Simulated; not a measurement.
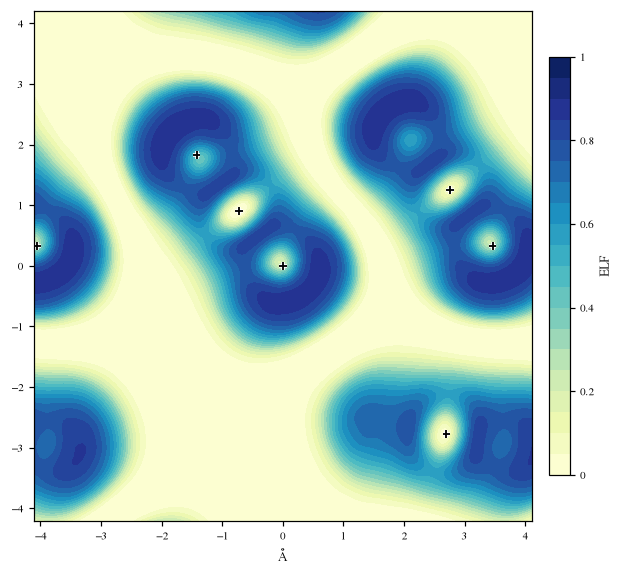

The ELF on a plane through atoms (crosses mark nuclei in the plane).

Computed with DFT PBE+D3(BJ), scalar-relativistic, plane waves, PAW.

Candidates:
A. C7O16 (cell charge −4, with a compensating background) (cell with a defect), a = 7.52 Å, b = 7.52 Å, c = 8.41 Å, α = 113.55°, β = 113.55°, γ = 96.09°. 
B. Li (cell with a defect), a = 8.14 Å, b = 8.14 Å, c = 8.14 Å, α = 80.41°, β = 70.53°, γ = 60.00°. Computed without spin polarisation.

Which candidate gave the map?

Candidate A: C7O16 on the (100) plane of the calculation cell, which holds C and O. C–O (1.17 Å): the ELF peaks at about 0.85 between the atoms (inside overlapping PAW spheres, so only a guide) (a short, multiple covalent bond).

Time and hardware: of two timed runs behind this (PBE+D3(BJ) relaxation), the shorter took 2 min of wall time and the longer 14 min, on 4 threads of Arm Neoverse V1 or Arm Neoverse V2. Shared hosts; development build.
